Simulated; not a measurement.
```cif
data_structure
_symmetry_space_group_name_H-M 'P 1'
_symmetry_Int_Tables_number 1
_cell_length_a 7.3093
_cell_length_b 7.3093
_cell_length_c 7.3093
_cell_angle_alpha 33.564
_cell_angle_beta 33.564
_cell_angle_gamma 33.564
_cell_volume 106.32
loop_
_atom_site_label
_atom_site_type_symbol
_atom_site_fract_x
_atom_site_fract_y
_atom_site_fract_z
_atom_site_occupancy
S1 S 0.25000 0.25000 0.25000 1
S2 S 0.75000 0.75000 0.75000 1
Eu1 Eu 0.00000 0.00000 0.00000 1
Eu2 Eu 0.50000 0.50000 0.50000 1
```

Space group Fm-3m; Hubbard U of 4.31 eV on Eu f only; spin-polarised.

The calculation used an electronic-structure code, DFT, PAW plane waves, PBE+U.

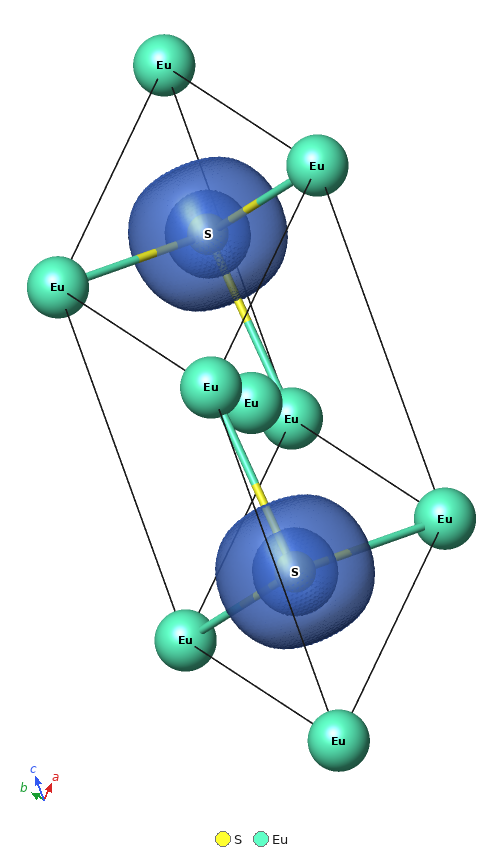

EuS. Isosurface of the electron localisation function at 0.8 (blue), seen slightly off an axis. Only the valence region is drawn (cores and ρ < 0.01 e/Å³ removed). Sticks mark near contacts.

Describe the localisation domains.

The ELF exceeds this value in two regions wrapped around S (the valence shell of each), counted in one cell of 4 atoms. Any copies at cell faces, edges or corners count once.

Values along some short contacts:
Eu–S (2.98 Å): the ELF peaks at about 0.85 in the valence shell of S, 0.9 Å from its nucleus, and drops to about 0.10 between the two atoms: no shared electron pair shows on this line.

Which way does charge flow, and how much by Bader's partition?

Electrons move from Eu towards S. Bader charges: S −1.41 and Eu +1.41 e.

How are the moments arranged in this solution?

Parallel moments (a ferromagnetic arrangement) in this solution; site moments Eu: +6.9 μB (×2) in one cell of 4 atoms, with smaller moments on S (up to −0.06 μB).

Time and hardware: the run behind this (4 atoms in its input) took 48 s of wall time on 2 threads of Intel Xeon 6975P-C (Granite Rapids). The command was `dft run input.yaml --threads 2 --pin off --max-ram 4096MiB --backend cpu --events-out ev --progress --plain --runs-dir out`. The host was shared, so the time is rough. The program was a development build.
